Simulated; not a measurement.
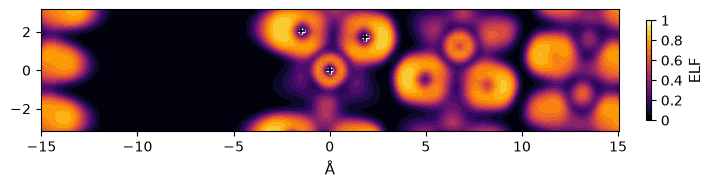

The ELF on a plane through atoms (crosses mark nuclei in the plane).

Level of theory: DFT PBEsol, scalar-relativistic, plane waves, PAW.

Candidates:
A. Au, a = 2.89 Å, b = 2.89 Å, c = 14.15 Å, α = 90.00°, β = 90.00°, γ = 60.00°. Space group Fm-3m.
B. NbN, a = 4.38 Å, b = 4.38 Å, c = 4.38 Å, α = 90.00°, β = 90.00°, γ = 90.00°. Space group Fm-3m.
C. WSe2, a = 3.27 Å, b = 3.27 Å, c = 29.18 Å, α = 90.00°, β = 90.00°, γ = 120.00°. Space group P-6m2; a cell that goes back to a database of computed crystals (as listed there, or changed since), not necessarily the ambient phase.

### Which candidate gave the map?

Candidate C: WSe2 on the (111) plane of the conventional cell, which holds W and Se. W–Se (2.52 Å): the ELF is about 0.55 at the midpoint.

Cost: 3 timed runs behind this (inputs of 2 to 9 atoms) took 14 s to 2.7 min of wall time each, on 1 to 2 threads of various Arm Neoverse and Intel Xeon processors. The hosts were shared, and the program was a development build.
